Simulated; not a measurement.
C: single-point calculation

System: C (P6₃mc, 12 atoms in the cell).
Method: DFT LDA, scalar-relativistic, plane waves, PAW, PAW set soft_1, no spin polarisation.

The structure derives from a Materials Project entry. Figures and captions count atoms from 1; the log counts them from 0 in places.

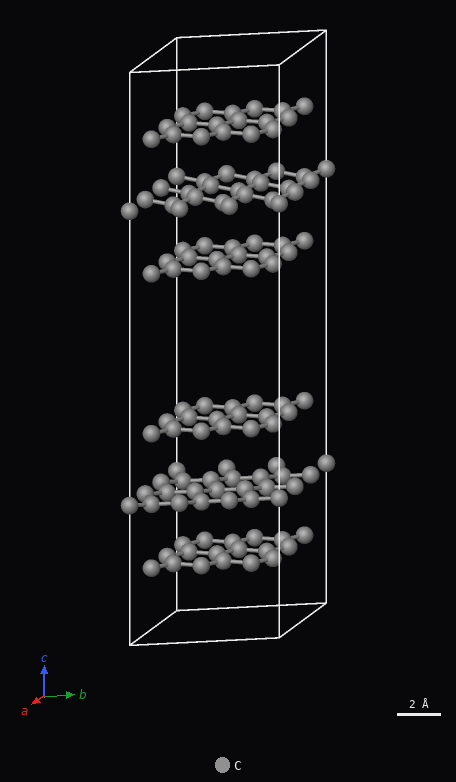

*The input geometry (ball-and-stick view of the 3 × 3 repeat of the cell, with the vacuum cut short, seen slightly off an axis).*

Near neighbours in the crystal (not all of them lie inside the picture): C has 3 C at 1.39 to 1.40 Å.

Summary:

- outcome: converged
- space group (tolerance 0.01 Å): P6₃mc (186)
- electrons treated: 48
- free energy: −2915.0791 eV
- Fermi energy: 3.810 eV
- gap on the k-point mesh: 0.04 eV
- pressure: 9.87 GPa
- largest force (length of the vector): 2.892 eV/Å
- hardware: 4 threads of AMD EPYC (Zen 3), 32 GiB of memory available, shared host
- wall time: 15 s (CPU time 60 s)
- peak memory: 0.75 GiB

Notes:

Warnings of the run: the PAW datasets were made with another functional; the exchange-correlation potential is rough where the density is thin.

The input:
```yaml
crystal:
  lattice:
    - [2.4059711464, 0.0, 0.0]
    - [-1.2029855732, 2.0836321336, 0.0]
    - [0.0, 0.0, 28.6286562871]
  atoms:
    - { symbol: C, position: [0.6666666667, 0.3333333333, 0.0014381788] }
    - { symbol: C, position: [0.6666666667, 0.3333333333, 0.5014563039] }
    - { symbol: C, position: [0.6666666667, 0.3333333333, 0.7298539282] }
    - { symbol: C, position: [0.6666666667, 0.3333333333, 0.2298723132] }
    - { symbol: C, position: [0.0, 0.0, 0.6156893956] }
    - { symbol: C, position: [0.3333333333, 0.6666666667, 0.2298539282] }
    - { symbol: C, position: [0.0, 0.0, 0.1156893956] }
    - { symbol: C, position: [0.6666666667, 0.3333333333, 0.6098799756] }
    - { symbol: C, position: [0.3333333333, 0.6666666667, 0.7298723132] }
    - { symbol: C, position: [0.3333333333, 0.6666666667, 0.1098799756] }
    - { symbol: C, position: [0.3333333333, 0.6666666667, 0.5014381788] }
    - { symbol: C, position: [0.3333333333, 0.6666666667, 0.0014563039] }
basis:
  ecutwfc: 520.0
kpoints:
  mp_grid: { grid: [18, 18, 2] }
hamiltonian:
  xc: lda
  pseudopotentials: { kind: paw, paw: { folder: soft_1 } }
scf:
  occupations: { method: gaussian, width: 0.15 }
output:
  forces: true
  stress: true
  eigenvalues: true
  write_density: true
  write_potential: true
  elf: true
  volumetric_format: npy
```

Command:
```bash
dft run input.yaml --threads 4 --pin off --max-ram 8192MiB --backend cpu --events-out ev --progress --plain --runs-dir out
```

Output:
```
Warning: [file] the record states the generating functional pbe (its physics header spells it `PBE`), which answers neither for hamiltonian.xc's functional nor for the lda family's — results may be inconsistent (PPs are generated against a specific XC)
Engine: dft, x86_64-unknown-linux-gnu
Pseudopotentials: kind: paw
Pseudopotential: C, paw, valence charge 4, recommended cutoff 420 eV (normal), [file]
Functional definition: SPW92
  exchange = slater_x
  correlation = pw_c
Crystal: 12 atoms, lattice volume = 143.520 Å³
Basis set: ecut = 520 eV, 3917 PW (Γ)
Bands: 36, of which v1, the nominal top of the filled ones, is band 24 counted from 1 (23 counted from 0)
Symmetry: 12 space group operations
Space group: P63mc (ITA 186), of the structure as read, at distance tolerance 5.2e-5 Å
k-points: 74 of 648
Non-local potential: C, projectors of the file, l = 0: 2, l = 1: 2, l = 2: 1
PAW form: soft (Blöchl's): semilocal exchange-correlation on the pseudo side does not see the compensation charge
PAW frozen core: C, regenerated for the run's functional, and the local potential with it (the file was generated under x = pbe(κ = 0.804, μ = 0.2195149727645171), c = pbe(β = 0.06672455060314922))
PAW one-centre angular grid: C, 110 points (default); XC on 64 Gauss nodes
Initial density: superposition of atomic densities (neutral atoms: chi_scale 0, normalization atom)
Initial wavefunctions: pseudopotential atomic-orbital guess
Functional: x = slater, c = lda
SCF iter   1: F=—  HF=-2923.858261 eV  |F-HF|=—  |Δ(HF+E_count)|=         —  Δρ=1.21e-1  dr2=1.86e1  ethr=3.10e-3  ⟨swp⟩=10.4  Hψ=15983  notcnv=0  defer=34
preconditioner: auto → LDOS  [metal: Δε(μ)=0.012 eV  Ē_g=16.936 eV  σ=0.150 eV  W_gap=0.05  n_scr=20 (ndim 8)  ℏωp=21.5 eV  f_vac=0.289  D(μ)=0.37/eV (n_scr^D=6)  β→1.0]
SCF iter   2: F=—  HF=-2916.930295 eV  |F-HF|=—  |Δ(HF+E_count)|=    6.93e0  Δρ=4.95e-2  dr2=3.93e0  ethr=3.10e-3  ⟨swp⟩=4.8  Hψ=8298  notcnv=0  defer=455
SCF iter   3: F=—  HF=-2915.107874 eV  |F-HF|=—  |Δ(HF+E_count)|=    1.82e0  Δρ=5.89e-3  dr2=8.27e-2  ethr=3.10e-3  ⟨swp⟩=3.7  Hψ=5958  notcnv=0  defer=444
SCF iter   4: F=—  HF=-2915.090847 eV  |F-HF|=—  |Δ(HF+E_count)|=   1.70e-2  Δρ=4.58e-3  dr2=5.01e-2  ethr=1.72e-4  ⟨swp⟩=2.4  Hψ=5186  notcnv=0  defer=444
SCF iter   5: F=—  HF=-2915.080302 eV  |F-HF|=—  |Δ(HF+E_count)|=   1.05e-2  Δρ=1.50e-3  dr2=5.50e-3  ethr=1.04e-4  ⟨swp⟩=2.1  Hψ=3137  notcnv=0  defer=444
SCF iter   6: F=—  HF=-2915.079039 eV  |F-HF|=—  |Δ(HF+E_count)|=   1.26e-3  Δρ=3.33e-4  dr2=1.83e-4  ethr=1.15e-5  ⟨swp⟩=2.0  Hψ=3294  notcnv=0  defer=444
SCF iter   7: F=—  HF=-2915.079006 eV  |F-HF|=—  |Δ(HF+E_count)|=   3.33e-5  Δρ=5.22e-5  dr2=7.23e-6  ethr=3.80e-7  ⟨swp⟩=2.1  Hψ=3716  notcnv=0  defer=444
SCF iter   8: F=—  HF=-2915.079110 eV  |F-HF|=—  |Δ(HF+E_count)|=   1.04e-4  Δρ=1.31e-5  dr2=2.07e-7  ethr=1.51e-8  ⟨swp⟩=2.0  Hψ=3988  notcnv=0  defer=444
SCF iter   9: F=-2915.079110 eV  HF=-2915.079110 eV  |F-HF|=6.78e-11  |Δ(HF+E_count)|=   1.43e-8  Δρ=3.45e-6  dr2=8.66e-9  ethr=2.08e-10  ⟨swp⟩=46.6  Hψ=31441  notcnv=0
the search or the solves at the SCF's close seem to have found levels that the self-consistency loop had missed (the run counts 1). By its estimate they hold under 1e-12 electrons; where the run keeps them, the occupations were computed again with them
SCF 1 converged in 9 iterations: F = -2915.079110 eV  dr2 = 8.66e-9
  greatest PAW one-centre occupation: 0.682 electrons in one spin orbital (limit 2), on the C atom at site 11 (counted from 0), in its partial waves of l = 0
```

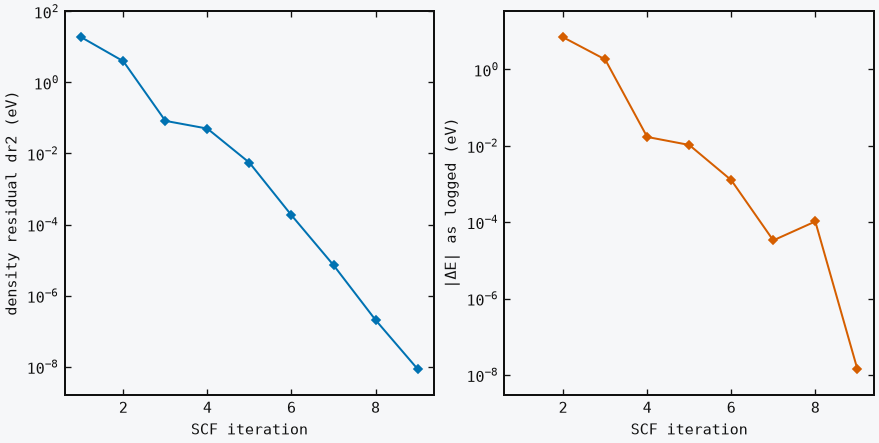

*Convergence of the self-consistent field: density residual dr2 and size of the energy change against the SCF iteration.*

The residual falls at every step.

```
WARN: The output density's exchange-correlation potential varies sharply where the density is thin. Do not read a vacuum level from v_tot or v_xc, or from such a field of the output density. On a cell that repeats whose density bears no net charge and no dipole along the vacuum's axis use v_es (v_loc + v_h of the components); under efield.dipole_correction with no amplitude use v_es + v_field, which holds any external_charges[].barrier, or the levels of the report's work_function block, which leave it out; under a non-zero efield.amplitude the vacuum is tilted and has no level; on a cell that repeats and bears such a dipole with no correction it is tilted too, and efield.dipole_correction with no amplitude gives each side of its ramp a level where efield: is served; in a cell that repeats whose density bears a net charge (total_charge, or a fill off its count) it is curved and has none; of a slab under crystal.periodic whose density bears no net charge use v_es, which has a level on each side, short of where the two are joined; of another it falls or rises all the way out and has none; of a slab beside external_charges read slab_vacuum_level instead, which it has where they leave it neutral. The grid or the basis barely resolves most such structure, and the values can differ between equally converged runs; as a rule a tighter scf.convergence.dr2_threshold does not remove it. Where the density itself ripples (under the LDA too) a higher basis.ecutwfc lessens it. The files hold the spikes' plane waves up to the density's cutoff. Files: v_tot_of_output_density and the like, and their columns of v_z.tsv (output.write_potential); v_xc_of_output_density and the like, and their columns of v_comp_z.tsv (output.write_potential_components). Measured: with its Gaussian average of σ = 0.25 Å subtracted twice, the exchange-correlation potential is over 0.1 eV at 556 of the grid points where the equally averaged density (valence and model cores) is under 1e-3 e/Å³, and 0.387 eV at the most among them, at an averaged density of 6.2e-5 e/Å³. The input density's (outcome.potential() and, of a run that writes arrays, v_tot and v_xc) is over 0.1 eV, so measured, at 556 points of its own thin density, 0.386 eV at the most. See output.write_potential in the manual, Limitations
SCF converged after 9 iterations
Free energy (F): -2915.079110 eV
Harris-Foulkes:  -2915.079110 eV  (|F-HF|=6.78e-11)
Internal energy: -2915.075050 eV  (E = F + TS)
E sigma→0 (E₀):  -2915.077080 eV
Entropy (-TS):   -0.004060 eV (-0.338 meV/atom)
Fermi energy:    3.809739 eV
--- Per-component energies (eV) ---
  E_band       = -261.572313
  E_kinetic    = 1084.508220
  E_local      = -7657.731355  (includes V_loc(G=0)·N_el)
  E_nonlocal   = 299.221456
  E_hartree    = 3408.329508
  E_xc         = -563.416016
  E_vxc        = -696.997219  (∫ρ·V_xc dr)
  E_paw        = -1114.362101  (= ΣΔE_a)
  E_vpaw       = -107.228915  (= ΣTr[D̂ρ^β])
  E_aug_tail   = -0.000019  (compensation charges beyond the density's cutoff)
  E_ewald      = 1627.621267
  E_core_change = 0.753990  (= ΣΔE_core)
  E_smearing   = -0.004060  (= −TS)
  E_closure    = -0.000000  (closes the sum)
  Σ components = -2915.079110   (vs F -2915.079110, Δ=0.00e0)
--- Forces (eV/Å), atoms counted from 1 ---
  atom   1  C     -0.00000000    -0.00000000    -0.03685544
  atom   2  C      0.00000000    -0.00000000     0.00208156
  atom   3  C      0.00000000    -0.00000000     0.00307998
  atom   4  C     -0.00000000    -0.00000000    -0.01269159
  atom   5  C      0.00000000    -0.00000000    -2.84798434
  atom   6  C     -0.00000000     0.00000000     0.00307998
  atom   7  C     -0.00000000     0.00000000    -2.84798434
  atom   8  C      0.00000000     0.00000000     2.89234406
  atom   9  C      0.00000000     0.00000000    -0.01269159
  atom  10  C     -0.00000000    -0.00000000     2.89234406
  atom  11  C      0.00000000     0.00000000    -0.03685544
  atom  12  C      0.00000000     0.00000000     0.00208156
  max |Σ_I F_I| component: 5.15e-5 eV/Å
--- Stress (GPa, compression-positive) ---
       15.251462      -0.000000      -0.000000
       -0.000000      15.251462       0.000000
       -0.000000       0.000000      -0.887108
  P = ⅓ Tr σ = 9.8719 GPa (98.719 kbar)
--- Band table (eV; the first three rows and the last of 74) ---
  k-point 0: bands = ["-16.1606", "-16.1606", "-16.0513", "-16.0513", "-15.8514", "-15.8514", "-5.0644", "-5.0642", "-4.3356", "-4.3350", "-3.4082", "-3.4078", "0.8274", "0.8274", "0.8274", "0.8274", "0.8684", "0.8684", "0.8684", "0.8684", "1.1641", "1.1641", "1.1641", "1.1641", "6.8785", "7.1457", "7.4806", "8.2704", "8.7339", "9.7208", "11.1941", "12.5502", "12.5996", "12.5996", "12.5996", "12.5996"]
  k-point 1: bands = ["-16.1606", "-16.1606", "-16.0513", "-16.0513", "-15.8514", "-15.8514", "-5.0643", "-5.0643", "-4.3353", "-4.3353", "-3.4080", "-3.4080", "0.8274", "0.8274", "0.8274", "0.8274", "0.8684", "0.8684", "0.8684", "0.8684", "1.1641", "1.1641", "1.1641", "1.1641", "6.9719", "6.9719", "7.8278", "7.8278", "9.2695", "9.2695", "11.7414", "11.7414", "12.5996", "12.5996", "12.5996", "12.5996"]
  k-point 2: bands = ["-16.0844", "-16.0844", "-15.9757", "-15.9757", "-15.7761", "-15.7761", "-4.9704", "-4.9702", "-4.2428", "-4.2422", "-3.3193", "-3.3188", "0.5281", "0.5281", "0.5693", "0.5693", "0.6581", "0.6581", "0.6992", "0.6992", "0.8599", "0.8599", "0.9942", "0.9942", "6.9785", "7.2489", "7.5725", "8.3694", "8.8167", "9.8027", "11.2786", "12.5532", "12.6309", "12.6441", "12.6824", "12.7225"]
  k-point 73: bands = ["-8.8192", "-8.8192", "-8.7847", "-8.7847", "-8.7524", "-8.7524", "-8.7421", "-8.7421", "-8.6125", "-8.6125", "-8.5776", "-8.5776", "-7.3244", "-7.3244", "-7.2837", "-7.2837", "-7.0357", "-7.0357", "3.2030", "3.2030", "3.7839", "3.7839", "3.7855", "3.7855", "3.8278", "3.8278", "3.8419", "3.8419", "4.4272", "4.4272", "13.9412", "13.9412", "14.0101", "14.0101", "14.5583", "14.5583"]
```

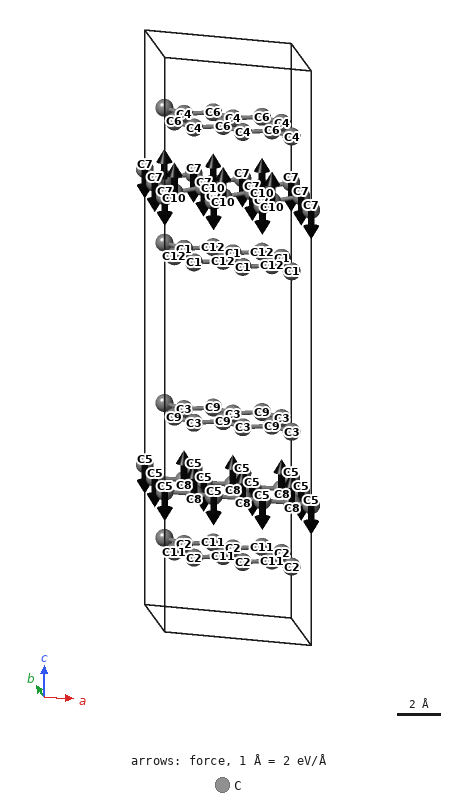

*Forces on the atoms as black arrows (ball-and-stick view of the 3 × 2 repeat of the cell, with the vacuum cut short, seen slightly off an axis; atoms are numbered from 1 in the order of the input); the smallest are left out.*

The largest act on C8, C10 (2.89 eV/Å); C5, C7 (2.85 eV/Å). The geometry is not a stationary point of this energy.

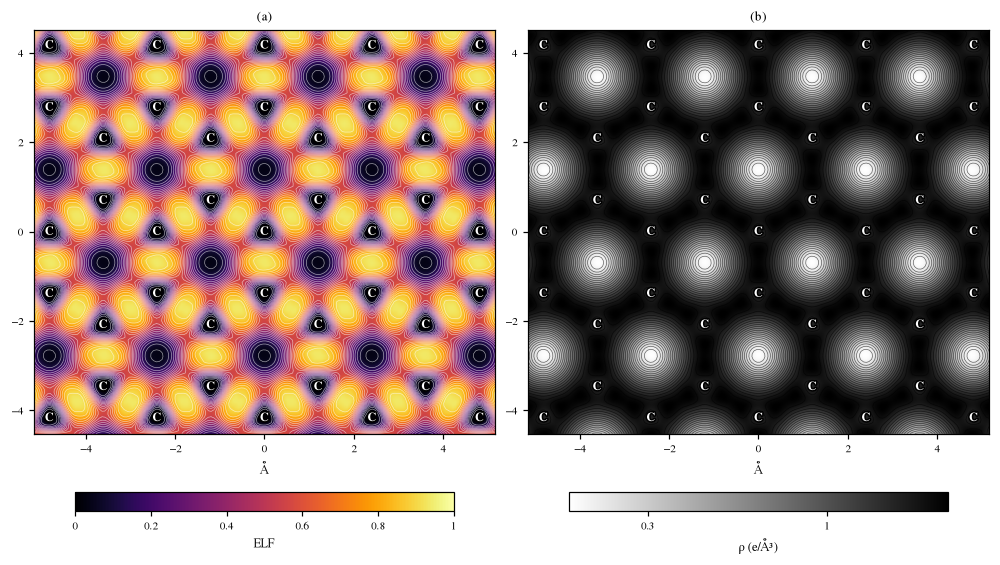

*(a) ELF; (b) valence pseudo-density on the (001) plane of the conventional cell.*

Away from the nuclei the density in this plane falls to 0.18 e/Å³ at its lowest. The plotted fields are those of the smooth pseudo-waves, so they aren't physical inside the PAW spheres.

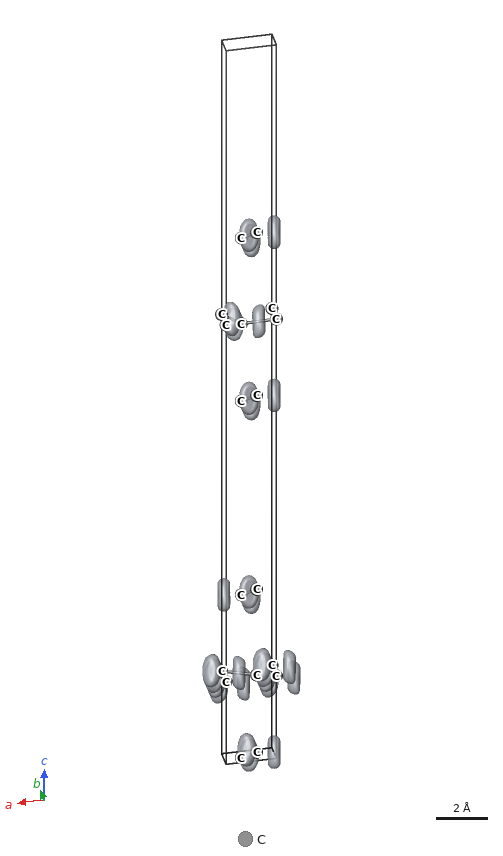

*Isosurface of the ELF at 0.8 (grey), seen at an oblique angle. Core shells and regions of very low density are left out. Sticks mark near contacts. The outline is the cell set on symmetry axes.*

Along the contacts the grid gives the following. C–C (1.39 Å): the ELF peaks at about 0.95 between the atoms (a covalent bond).

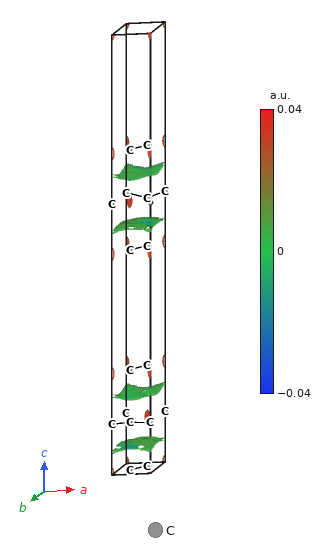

*Non-covalent interaction (NCI) plot: the surface where the reduced density gradient is 0.4, for densities under 0.05 a.u., coloured by sign(λ₂)ρ; seen at an oblique angle. The outline is the cell set on symmetry axes.*

Sheets between layers or molecules: weak, van der Waals-like contact (green) (×4); inside the ring or cage of C: steric crowding (red) (×6).
